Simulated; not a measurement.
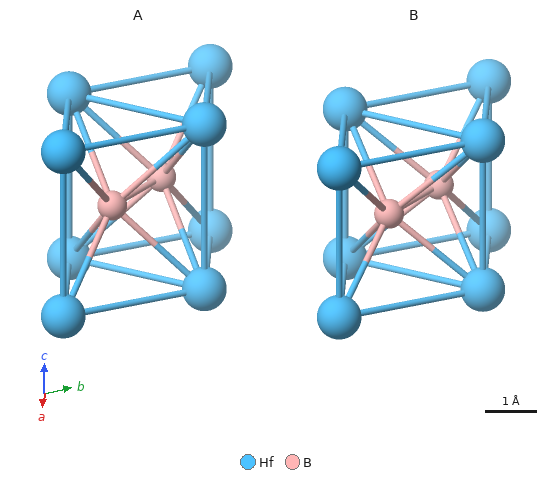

Two geometries of crystalline HfB$_{2}$ (a generated structure, set up in P6/mmm) (coarse preliminary run), drawn at one scale. One is the start of a relaxation, the other its converged end. The picture is a ball-and-stick view of the cell of the calculation, seen from a free direction.

The calculation used an electronic-structure code, DFT PBE, scalar-relativistic, plane waves, PAW. Settings: plane-wave cutoff 420 eV; k-point mesh 9 × 9 × 6; occupations gaussian; smearing width 0.1 eV; no spin polarisation; cell and atoms relaxed; force threshold 0.05 eV/Å; at most 60 steps.

**Which one is relaxed?**

Structure A is the relaxed one. Case: Mn → Hf on all its sites, cell and atoms relaxed. The atoms keep their places relative to the cell (all moves are under 0.005 Å). Cell: a = b 3.206 → 3.148 Å (−1.8 %), c 3.152 → 3.480 Å (+10.4 %). Volume +6.4 %. Near-neighbour distances that change, for instance: Hf–Hf 3.152 → 3.480 Å, B–Hf 2.431 → 2.516 Å, Hf–Hf 3.206 → 3.148 Å, B–B 1.851 → 1.817 Å. The space group stays P6/mmm (No. 191). After 4 accepted moves (5 points after the start) the energy has fallen by 129 meV per atom. All forces vanish by symmetry, so only the cell relaxes. The pressure goes from 16.91 to 0.14 GPa. The SCF was repeated once at an unchanged geometry on a basis and grid sized afresh for the cell, which shifted the energy by 1.7 meV per atom at most.

The PBE cell relaxation behind this (3 atoms in its input) took 16 s of wall time on one thread (processor not recorded). Command: `dft run input.yaml --threads 1 --pin off --max-ram 1331MiB --backend cpu --events-out ev --progress --plain --runs-dir out`. The program was a development build.
